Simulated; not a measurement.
# SiO2: how settings move the results, part 2 of 2

The task, for SiO2: test the k-point mesh on the displaced cell.

DFT PBE, scalar-relativistic, plane waves, PAW. Earlier steps stand in the parts before.

## (6) K-point mesh on the displaced cell: 4×4×2

Contents of input.yaml:

```yaml
crystal:
  lattice:
    - [4.3654792227, -2.4347339716, 0.0329290236]
    - [4.3582781553, 2.422263898, -0.0019960609]
    - [0.0196428864, -0.0384054971, 5.3833878564]
  atoms:
    - { symbol: Si, position: [0.4701246258, -0.0024528803, 0.1415786786] }
    - { symbol: Si, position: [0.5252431936, 0.4879990845, 0.4979517099] }
    - { symbol: Si, position: [-0.0055782159, 0.5509451047, 0.829608953] }
    - { symbol: O, position: [0.2609884177, 0.5799169577, 0.6970274343] }
    - { symbol: O, position: [0.8673919765, 0.4282097129, 0.6023193867] }
    - { symbol: O, position: [0.5875938234, 0.1458230415, 0.3815509101] }
    - { symbol: O, position: [0.1790475179, 0.2576389376, 0.0559888905] }
    - { symbol: O, position: [0.4077438432, 0.7532940166, 0.2806023221] }
    - { symbol: O, position: [0.740423657, 0.8292270722, 0.9500997129] }
basis:
  ecutwfc: 420
kpoints:
  mp_grid: { grid: [4, 4, 2] }
hamiltonian:
  xc: pbe
scf:
  occupations: { method: gaussian, width: 0.02 }
output:
  forces: true
  stress: true
  eigenvalues: true
```

Started as:

```console
$ dft run input.yaml --threads 2 --pin off --max-ram 5120MiB --backend cpu --events-out ev --progress --plain --runs-dir out
```

The log of the run:

```text
Warning: RAYON_NUM_THREADS=2 ignored (pool sized by the plan → 2); use --threads N
Engine: dft, x86_64-unknown-linux-gnu
Pseudopotentials: kind: paw
Pseudopotential: Si, paw, valence charge 4, recommended cutoff 420 eV (normal), Si.paw
Pseudopotential: O, paw, valence charge 6, recommended cutoff 420 eV (normal), O.paw
Functional definition: PBE
  parameter kappa = 0.804
  parameter beta = 0.06672455060314922
  exchange = pbe_x(kappa = kappa, mu = beta*pi^2/3)
  correlation = pbe_c(beta = beta)
Crystal: 9 atoms, lattice volume = 114.043 Å³
Basis set: ecut = 420 eV, 2221 PW (Γ), exchange–correlation on 72×72×72 points (8 copies of the dense FFT grid, shifted against one another)
Bands: 33, of which v1, the nominal top of the filled ones, is band 24 counted from 1 (23 counted from 0)
Symmetry: 1 space group operations
Space group: P1 (ITA 1), of the structure as read, at distance tolerance 4.8e-5 Å
k-points: 20 of 32 (time reversal used)
Non-local potential: Si, projectors of the file, l = 0: 2, l = 1: 2, l = 2: 2
Non-local potential: O, projectors of the file, l = 0: 2, l = 1: 2, l = 2: 1
PAW form: soft (Blöchl's): semilocal exchange-correlation on the pseudo side does not see the compensation charge
PAW one-centre angular grid: Si, 110 points (default); XC on 64 Gauss nodes
PAW one-centre angular grid: O, 110 points (default); XC on 64 Gauss nodes
Initial density: superposition of atomic densities (neutral atoms: chi_scale 0, normalization atom), corrected by the library's trained network
Initial wavefunctions: pseudopotential atomic-orbital guess
Functional: x = pbe(κ = 0.804, μ = 0.2195149727645171), c = pbe(β = 0.06672455060314922)
SCF iter   1: F=—  HF=-5319.681798 eV  |F-HF|=—  |Δ(HF+E_count)|=         —  Δρ=1.87e-3  dr2=2.44e-3  ethr=1.77e-3  ⟨swp⟩=7.2  Hψ=3535  notcnv=0  defer=2
preconditioner: auto → Resta (q_TF=auto, 2.362 Å⁻¹)  ε∞=3.0  [insulator: Δε(μ)=5.319 eV  Ē_g=16.960 eV  σ=0.020 eV  W_gap=1.00  n_scr=22 (ndim 8)  ℏωp=24.1 eV  f_vac=0.126  D(μ)=0.00/eV (n_scr^D=0)  ε∞_Penn≈3.0]
SCF iter   2: F=—  HF=-5319.685897 eV  |F-HF|=—  |Δ(HF+E_count)|=   4.10e-3  Δρ=8.72e-4  dr2=4.17e-4  ethr=5.09e-6  ⟨swp⟩=3.2  Hψ=1635  notcnv=0  defer=58
SCF iter   3: F=—  HF=-5319.686462 eV  |F-HF|=—  |Δ(HF+E_count)|=   5.64e-4  Δρ=3.22e-4  dr2=8.70e-5  ethr=8.69e-7  ⟨swp⟩=2.0  Hψ=950  notcnv=0  defer=38
automatic band count: iteration 3 solves 32 bands in place of 33: the levels show a gap, and the empty bands left out lie too high to hold charge; the band table lists the bands solved (type scf.n_extra_bands for more)
SCF iter   4: F=—  HF=-5319.686538 eV  |F-HF|=—  |Δ(HF+E_count)|=   7.68e-5  Δρ=9.27e-5  dr2=8.19e-6  ethr=1.81e-7  ⟨swp⟩=2.0  Hψ=949  notcnv=0  defer=38
SCF iter   5: F=—  HF=-5319.686543 eV  |F-HF|=—  |Δ(HF+E_count)|=   4.84e-6  Δρ=3.54e-5  dr2=1.25e-6  ethr=1.71e-8  ⟨swp⟩=2.0  Hψ=885  notcnv=0  defer=38
SCF iter   6: F=—  HF=-5319.686545 eV  |F-HF|=—  |Δ(HF+E_count)|=   1.39e-6  Δρ=1.94e-5  dr2=3.14e-7  ethr=2.61e-9  ⟨swp⟩=2.0  Hψ=1082  notcnv=0  defer=38
SCF iter   7: F=-5319.686545 eV  HF=-5319.686545 eV  |F-HF|=2.01e-8  |Δ(HF+E_count)|=   9.95e-9  Δρ=4.40e-6  dr2=1.70e-8  ethr=2.08e-10  ⟨swp⟩=10.7  Hψ=3123  notcnv=0
SCF 1 converged in 7 iterations: F = -5319.686545 eV  dr2 = 1.70e-8
SCF converged after 7 iterations
Free energy (F): -5319.686545 eV
Harris-Foulkes:  -5319.686545 eV  (|F-HF|=2.01e-8)
Internal energy: -5319.686545 eV  (E = F + TS)
E sigma→0 (E₀):  -5319.686545 eV
Fermi energy:    5.648193 eV
--- Per-component energies (eV) ---
  E_band       = -211.751281
  E_kinetic    = 1216.176893
  E_local      = -3033.313816  (includes V_loc(G=0)·N_el)
  E_nonlocal   = 365.009815
  E_hartree    = 1093.005358
  E_xc         = -614.848058
  E_vxc        = -713.811242  (∫ρ·V_xc dr)
  E_paw        = -2495.648660  (= ΣΔE_a)
  E_vpaw       = -231.840825  (= ΣTr[D̂ρ^β])
  E_aug_tail   = 0.015546  (compensation charges beyond the density's cutoff)
  E_ewald      = -1850.083623
  E_smearing   = -0.000000  (= −TS)
  E_closure    = 0.000000  (closes the sum)
  Σ components = -5319.686545   (vs F -5319.686545, Δ=0.00e0)
--- Forces (eV/Å), atoms counted from 1 ---
  atom   1  Si     2.29768494    -5.24822570     8.53488916
  atom   2  Si     0.18078767    -3.18982774    -2.80760749
  atom   3  Si    -2.85639147    -9.03539627    -3.28741555
  atom   4  O      1.09864334     1.05587536     1.83650289
  atom   5  O     -1.28749855     0.79494553     0.46595142
  atom   6  O      0.51499461     0.15242947    -0.91522947
  atom   7  O     -0.52407411    11.02351731    -5.91579944
  atom   8  O     -1.42073920    -0.81664601     0.57529376
  atom   9  O      1.99660618     5.26332187     1.51342387
  max |Σ_I F_I| component: 1.34e-5 eV/Å
--- Stress (GPa, compression-positive) ---
        1.679699      -4.965050      -7.058856
       -4.965055      37.649258       9.311622
       -7.058855       9.311626       8.981037
  P = ⅓ Tr σ = 16.1033 GPa (161.033 kbar)
--- Band table (eV; the first three rows and the last of 20) ---
  k-point 0: bands = ["-17.7141", "-16.1750", "-15.6565", "-15.0187", "-14.5516", "-13.4867", "-6.5031", "-5.5611", "-3.6427", "-3.0794", "-2.7184", "-2.1384", "-1.1241", "-0.8459", "-0.2773", "-0.1318", "0.7222", "0.9470", "1.1108", "1.3368", "1.6181", "2.0108", "2.5077", "2.7941", "8.3098", "11.2151", "11.7214", "11.9925", "12.3833", "13.4987", "14.3183", "14.5007"]
  k-point 1: bands = ["-17.6273", "-16.3690", "-15.7269", "-14.9021", "-14.4795", "-13.4485", "-7.1726", "-4.6223", "-3.6498", "-3.2216", "-2.8851", "-2.0586", "-1.0029", "-0.7802", "-0.0377", "0.1600", "0.2369", "0.5015", "0.8469", "1.3701", "1.4981", "2.1927", "2.6059", "2.9357", "10.0394", "10.3896", "11.5891", "11.7243", "12.1810", "13.2013", "13.7777", "14.2741"]
  k-point 2: bands = ["-17.5953", "-16.2578", "-15.7793", "-14.9563", "-14.5403", "-13.5511", "-6.3814", "-5.4844", "-3.7098", "-2.9695", "-2.6875", "-2.0732", "-1.1028", "-0.9225", "-0.3138", "0.0224", "0.3289", "0.8128", "0.9628", "1.3905", "1.5973", "2.1102", "2.4996", "2.8247", "9.1292", "11.2856", "11.8452", "12.2330", "12.4538", "13.3088", "13.7153", "14.2628"]
  k-point 19: bands = ["-17.5965", "-16.0477", "-15.7017", "-15.2822", "-14.5492", "-13.6052", "-6.5202", "-4.7104", "-3.7851", "-3.2623", "-2.8973", "-2.1732", "-1.0070", "-0.7599", "-0.2095", "-0.0761", "0.3760", "0.9292", "1.1239", "1.2632", "1.4533", "2.0080", "2.3657", "2.7430", "11.1860", "11.3595", "11.9168", "12.1602", "12.5587", "12.9890", "13.3228", "13.4950"]
```

Run time: 5.5 s. Hardware: 2 threads of Intel Xeon at 2.50GHz (Skylake/Cascade Lake), shared host; peak memory 0.37 GiB.

This run gives -591.0763 eV/atom at zero smearing, pressure 16.10 GPa, largest force 12.522 eV/Å and a gap of 5.32 eV on the mesh.

## (7) K-point mesh on the displaced cell set to 4×4×4

Changes to input.yaml since step 6:

```diff
@@ -18,3 +18,3 @@
 kpoints:
-  mp_grid: { grid: [4, 4, 2] }
+  mp_grid: { grid: [4, 4, 4] }
 hamiltonian:
```

Started as:

```console
$ dft run input.yaml --threads 2 --pin off --max-ram 5120MiB --backend cpu --events-out ev --progress --plain --runs-dir out
```

The log of the run:

```text
Warning: RAYON_NUM_THREADS=2 ignored (pool sized by the plan → 2); use --threads N
[... 9 set-up lines as earlier in the session ...]
Crystal: 9 atoms, lattice volume = 114.043 Å³
Basis set: ecut = 420 eV, 2221 PW (Γ), exchange–correlation on 72×72×72 points (8 copies of the dense FFT grid, shifted against one another)
Bands: 33, of which v1, the nominal top of the filled ones, is band 24 counted from 1 (23 counted from 0)
[... 2 set-up lines as earlier in the session ...]
k-points: 36 of 64 (time reversal used)
[... 8 set-up lines as earlier in the session ...]
SCF iter   1: F=—  HF=-5319.682160 eV  |F-HF|=—  |Δ(HF+E_count)|=         —  Δρ=1.87e-3  dr2=2.43e-3  ethr=1.77e-3  ⟨swp⟩=7.2  Hψ=6371  notcnv=0  defer=4
preconditioner: auto → Resta (q_TF=auto, 2.362 Å⁻¹)  ε∞=3.0  [insulator: Δε(μ)=5.319 eV  Ē_g=16.962 eV  σ=0.020 eV  W_gap=1.00  n_scr=22 (ndim 8)  ℏωp=24.1 eV  f_vac=0.126  D(μ)=0.00/eV (n_scr^D=0)  ε∞_Penn≈3.0]
SCF iter   2: F=—  HF=-5319.686153 eV  |F-HF|=—  |Δ(HF+E_count)|=   3.99e-3  Δρ=8.69e-4  dr2=4.14e-4  ethr=5.06e-6  ⟨swp⟩=3.0  Hψ=2984  notcnv=0  defer=98
SCF iter   3: F=—  HF=-5319.686720 eV  |F-HF|=—  |Δ(HF+E_count)|=   5.67e-4  Δρ=3.18e-4  dr2=8.61e-5  ethr=8.63e-7  ⟨swp⟩=2.0  Hψ=1733  notcnv=0  defer=62
automatic band count: iteration 3 solves 32 bands in place of 33: the levels show a gap, and the empty bands left out lie too high to hold charge; the band table lists the bands solved (type scf.n_extra_bands for more)
SCF iter   4: F=—  HF=-5319.686796 eV  |F-HF|=—  |Δ(HF+E_count)|=   7.56e-5  Δρ=9.21e-5  dr2=8.05e-6  ethr=1.79e-7  ⟨swp⟩=2.0  Hψ=1712  notcnv=0  defer=62
SCF iter   5: F=—  HF=-5319.686801 eV  |F-HF|=—  |Δ(HF+E_count)|=   4.57e-6  Δρ=3.52e-5  dr2=1.23e-6  ethr=1.68e-8  ⟨swp⟩=2.0  Hψ=1600  notcnv=0  defer=62
SCF iter   6: F=—  HF=-5319.686802 eV  |F-HF|=—  |Δ(HF+E_count)|=   1.38e-6  Δρ=1.89e-5  dr2=2.97e-7  ethr=2.57e-9  ⟨swp⟩=2.0  Hψ=1954  notcnv=0  defer=62
SCF iter   7: F=-5319.686802 eV  HF=-5319.686802 eV  |F-HF|=1.97e-8  |Δ(HF+E_count)|=   8.58e-9  Δρ=4.37e-6  dr2=1.67e-8  ethr=2.08e-10  ⟨swp⟩=10.4  Hψ=5565  notcnv=0
SCF 1 converged in 7 iterations: F = -5319.686802 eV  dr2 = 1.67e-8
SCF converged after 7 iterations
Free energy (F): -5319.686802 eV
Harris-Foulkes:  -5319.686802 eV  (|F-HF|=1.97e-8)
Internal energy: -5319.686802 eV  (E = F + TS)
E sigma→0 (E₀):  -5319.686802 eV
Fermi energy:    5.648204 eV
--- Per-component energies (eV) ---
  E_band       = -211.750931
  E_kinetic    = 1216.169231
  E_local      = -3033.313359  (includes V_loc(G=0)·N_el)
  E_nonlocal   = 365.016581
  E_hartree    = 1093.005489
  E_xc         = -614.846052
  E_vxc        = -713.808650  (∫ρ·V_xc dr)
  E_paw        = -2495.650616  (= ΣΔE_a)
  E_vpaw       = -231.842821  (= ΣTr[D̂ρ^β])
  E_aug_tail   = 0.015546  (compensation charges beyond the density's cutoff)
  E_ewald      = -1850.083623
  E_smearing   = -0.000000  (= −TS)
  E_closure    = -0.000000  (closes the sum)
  Σ components = -5319.686802   (vs F -5319.686802, Δ=0.00e0)
--- Forces (eV/Å), atoms counted from 1 ---
  atom   1  Si     2.29760482    -5.24842008     8.53507733
  atom   2  Si     0.18091918    -3.18948767    -2.80759492
  atom   3  Si    -2.85637860    -9.03548348    -3.28762843
  atom   4  O      1.09852391     1.05624047     1.83646081
  atom   5  O     -1.28738260     0.79488195     0.46607624
  atom   6  O      0.51494731     0.15225189    -0.91525976
  atom   7  O     -0.52427009    11.02331994    -5.91614800
  atom   8  O     -1.42067614    -0.81636016     0.57541443
  atom   9  O      1.99672550     5.26304888     1.51361220
  max |Σ_I F_I| component: 1.33e-5 eV/Å
--- Stress (GPa, compression-positive) ---
        1.681875      -4.965283      -7.057498
       -4.965288      37.652061       9.312486
       -7.057496       9.312490       8.979504
  P = ⅓ Tr σ = 16.1045 GPa (161.045 kbar)
--- Band table (eV; the first three rows and the last of 36) ---
  k-point 0: bands = ["-17.7141", "-16.1750", "-15.6566", "-15.0186", "-14.5516", "-13.4867", "-6.5031", "-5.5611", "-3.6427", "-3.0794", "-2.7184", "-2.1385", "-1.1241", "-0.8459", "-0.2772", "-0.1318", "0.7222", "0.9470", "1.1108", "1.3368", "1.6181", "2.0108", "2.5077", "2.7941", "8.3097", "11.2150", "11.7213", "11.9925", "12.3833", "13.4986", "14.3183", "14.5007"]
  k-point 1: bands = ["-17.6731", "-16.2694", "-15.7008", "-14.9493", "-14.5172", "-13.4683", "-6.9135", "-5.0261", "-3.6651", "-3.1386", "-2.7716", "-2.1203", "-1.1133", "-0.7757", "-0.1466", "-0.0340", "0.5773", "0.6808", "1.0023", "1.3209", "1.5468", "2.0799", "2.5846", "2.8802", "8.8883", "11.2697", "11.4398", "11.8144", "12.4668", "13.3759", "13.7744", "14.5251"]
  k-point 2: bands = ["-17.6273", "-16.3689", "-15.7269", "-14.9020", "-14.4795", "-13.4484", "-7.1727", "-4.6223", "-3.6498", "-3.2216", "-2.8852", "-2.0586", "-1.0029", "-0.7802", "-0.0377", "0.1600", "0.2369", "0.5016", "0.8469", "1.3701", "1.4981", "2.1927", "2.6059", "2.9357", "10.0393", "10.3896", "11.5890", "11.7242", "12.1810", "13.2013", "13.7776", "14.2740"]
  k-point 35: bands = ["-17.5965", "-16.0476", "-15.7017", "-15.2822", "-14.5492", "-13.6052", "-6.5203", "-4.7103", "-3.7852", "-3.2623", "-2.8973", "-2.1733", "-1.0070", "-0.7599", "-0.2094", "-0.0761", "0.3760", "0.9293", "1.1239", "1.2632", "1.4533", "2.0081", "2.3657", "2.7431", "11.1860", "11.3594", "11.9167", "12.1602", "12.5587", "12.9890", "13.3228", "13.4949"]
```

Wall time 10 s (2 threads of Intel Xeon at 2.50GHz (Skylake/Cascade Lake), shared host); peak memory 0.4 GiB.

Result: -591.0763 eV/atom at zero smearing, pressure 16.10 GPa, largest force 12.522 eV/Å and a gap of 5.32 eV on the mesh.

## (8) Summary: the k-point mesh on the displaced cell

Energies are per atom, extrapolated to zero smearing, and count from the run at 6×6×4. Pressure is positive in compression.

```
 mesh  ΔE (meV/atom)  pressure (GPa)  largest change of a force component (eV/Å)  gap on the mesh (eV)  irreducible points  SCF cycles  CPU time
1×1×1           67.0           14.80                                       0.687                 5.529                   1           8     2.1 s
2×2×1          -3.67           15.79                                       0.067                 5.358                   4           7     2.8 s
2×2×2           0.91           16.09                                       0.011                 5.321                   8           7     4.3 s
4×4×2           0.02           16.10                                       0.000                 5.323                  20           7      10 s
4×4×4          -0.01           16.10                                       0.000                 5.323                  36           7      19 s
6×6×4           0.00           16.10                                       0.000                 5.323                  76           7      46 s
```

CPU times come from a shared host, so they are rough.

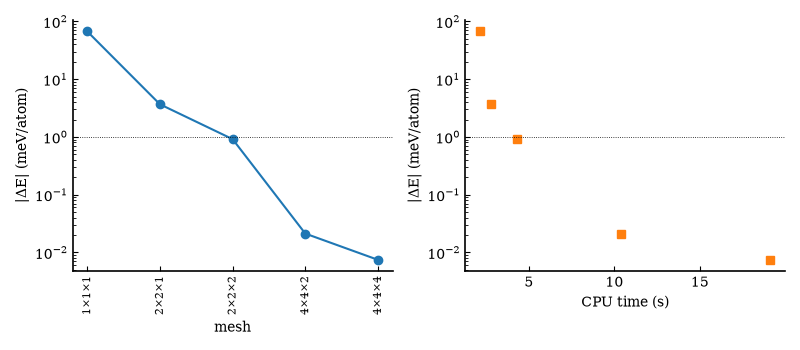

Size of the energy difference from the reference against the k-point mesh (left) and against the time spent (right); the dotted line marks 1 meV/atom. The reference itself is not drawn.

## (9) Results

What follows sums up all 2 parts.

| quantity | value |
| --- | --- |
| k-point mesh on the displaced cell: within 10 and 1 meV/atom of 6×6×4 from | 2×2×1; 2×2×2 |

In words: For the k-point mesh on the displaced cell, the energy stays within 1 meV/atom of the reference from 2×2×2 on, at about 0.093 of the reference's time. That is measured against the best run here, which may itself be short of the limit. The error changes sign along the series, since a k mesh isn't variational. Forces stay within 0.01 eV/Å of the reference from 4×4×2 on. The listed cell is far from this method's equilibrium (7.0 GPa, forces up to 0.41 eV/Å), so its values are not those of the relaxed crystal.
